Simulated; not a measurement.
**Geometry relaxation of ZnO (part 4 of 4)**

Continued. System: ZnO (slab, 36 atoms in the cell). Method: DFT PBEsol, scalar-relativistic, plane waves, PAW, no spin polarisation; cutoff 420 eV, 8×3×1 k-mesh, Gaussian smearing of 0.05 eV. The structure derives from an entry of the Crystallography Open Database. It belongs to a series of runs on one base structure; here: (2 0 1) slab, atoms relaxed.

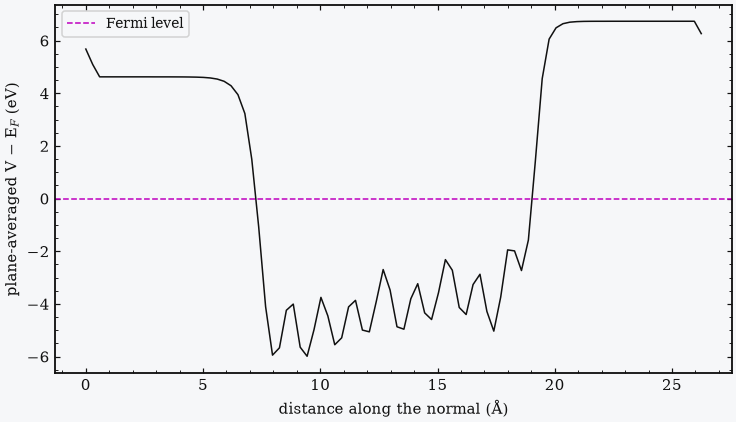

*Plane average of the electrostatic potential energy of an electron across the cell, from the Fermi level.*

The vacuum level lies 6.74 eV above the Fermi level on the upper side and 4.62 eV on the lower.

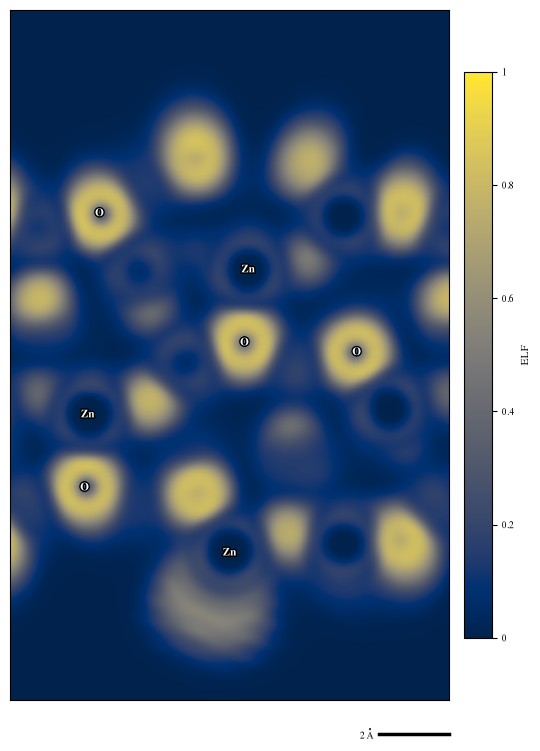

*ELF on the (110) plane of the calculation cell, a cut from vacuum to vacuum.*

The section cuts through Zn and O sites. Zn–O (2.08 Å): the ELF is about 0.20 at the midpoint (a polar contact without a shared pair, in a metal). In a PAW calculation such maps are meaningful between the atoms, not at the nuclei.

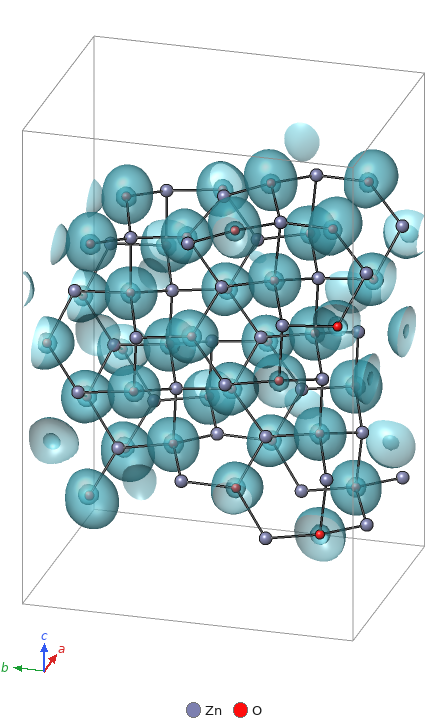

*Isosurface of the electron localisation function at 0.65 (cyan), seen at an oblique angle. Only the valence region is drawn (cores and ρ < 0.01 e/Å³ removed). Sticks mark near contacts.*

Values along some short contacts: Zn–O (1.81 Å): the ELF is about 0.35 at the midpoint; no shared pair; the contact is polar. Zn–O (1.86 Å): the ELF is about 0.30 at the midpoint (no shared pair; the contact is polar).

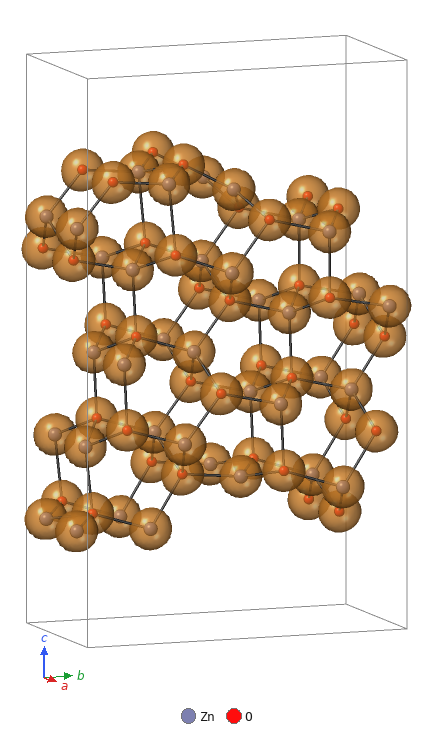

*Isosurface of the valence charge density (pseudo) at 1.5 e/Å³ (orange), seen slightly off an axis. Sticks mark near contacts.*

At this value the density breaks into separate islands; it holds about 65 % of the electrons treated as valence. It is pinched off along the Zn–O (1.81 Å), Zn–O (1.86 Å), Zn–O (1.91 Å) and Zn–O (1.95 Å) contacts. On the grid the lowest density along these lines, outside the cores, is 0.85 e/Å³ (Zn–O, 1.81 Å), 0.77 e/Å³ (Zn–O, 1.86 Å), 0.7 e/Å³ (Zn–O, 1.91 Å) and 0.63 e/Å³ (Zn–O, 1.95 Å).

Summary:

| quantity | value |
| --- | --- |
| outcome | converged |
| electrons treated | 324 |
| free energy | −69150.2907 eV |
| work function, top face | 6.74 eV |
| work function, bottom face | 4.62 eV |
| Fermi energy | 0.487 eV |
| gap on the k-point mesh | none (metallic) |
| final volume | 925.74 Å³ |
| work function (upper face) | 6.74 eV |
| largest force (length of the vector) at the end | 0.004 eV/Å |
| wall time | 33 min (CPU time 2.1 h) |
| peak memory | 4.3 GiB |

Warnings of the run: the k-point mesh lowers the symmetry that the run can use; the exchange-correlation potential is rough where the density is thin.

Hardware used: 4 threads of Intel Xeon at 2.5 GHz (Skylake/Cascade Lake). The host was shared with other jobs. The program was a development build.
